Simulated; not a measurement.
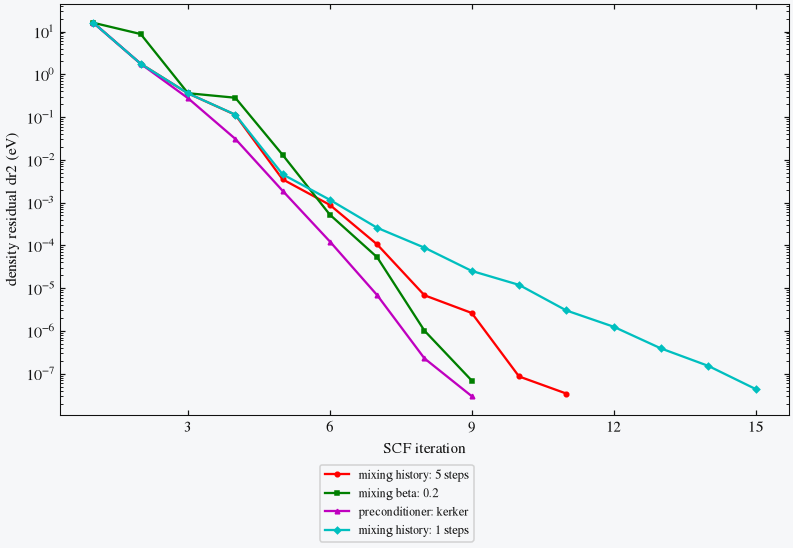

Convergence of one system under several settings.
- system: Ti₂C (R-3m, 3 atoms in the cell)
- method: DFT r2SCAN, scalar-relativistic, plane waves, PAW; cutoff 500 eV, 18×18×18 k-mesh, Gaussian smearing of 0.1 eV

Q: Which runs converged, and in how many iterations?

A: “mixing beta: 0.2” converged in 9 iterations. “preconditioner: kerker” converged in 9 iterations. “mixing history: 5 steps” converged in 11 iterations. “mixing history: 1 steps” converged in 15 iterations.

The converged runs agree in energy within 1 meV per atom.

Cost: 4 timed runs behind this (r2SCAN single point; inputs of 3 atoms) needed 36 to 63 s of wall time each, on one thread of virtual AMD Turin (Zen 5). The hosts were shared, so the times are rough. The program was a development build.
